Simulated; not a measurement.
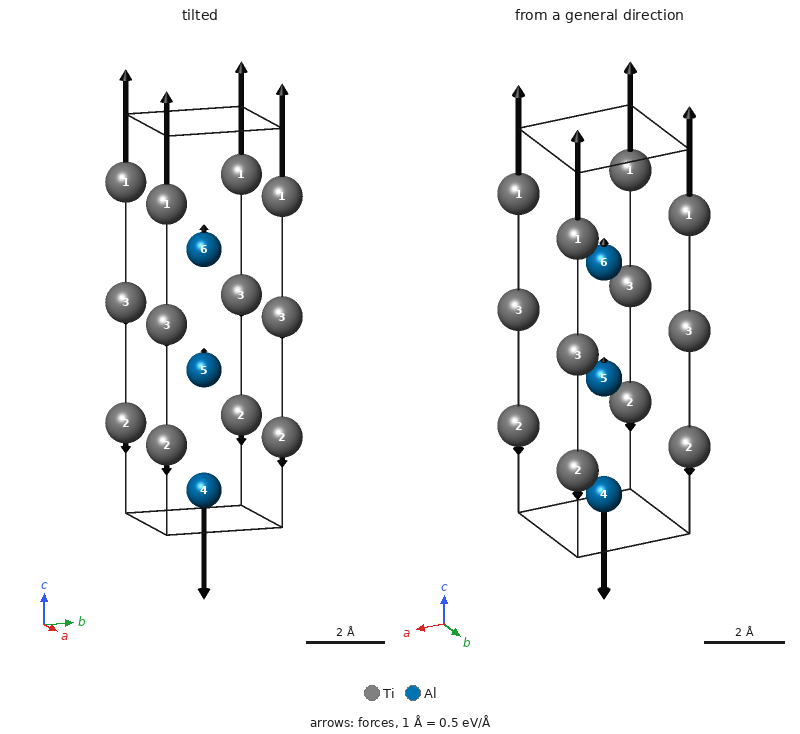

Shown here is a spheres-only view of the crystal, taken slightly off an axis and from a general direction. One simulation cell is framed, with atoms on its boundary repeated. The arrows are the computed forces on the atoms.

System: TiAl. Method used: unnamed code, DFT r2SCAN, scalar-relativistic, plane waves, PAW. It ran with a basis cut at 500 eV, k-points on a 19×19×7 grid, Gaussian smearing of 0.15 eV, no spin polarisation.

### Has this structure been optimised to equilibrium?

No. The atoms still feel forces of up to about 1.2 eV/Å, far above a usual threshold of 0.01 to 0.03 eV/Å.

### Identify the atom with the maximum force.

Ti1 and Al4, about 1.2 eV/Å.

It goes back to a structure listed in the Materials Project. The crystal was then opened or pressed together across a cut. The program was used for an electronic-structure calculation on it.

Run time: the r2SCAN single point behind this (6 atoms in its input) took 1.9 min of wall time on 2 threads of Intel Xeon Platinum 8259CL (Skylake/Cascade Lake), with a peak memory of 1 GiB. The host was shared with other jobs. The program was a development build.
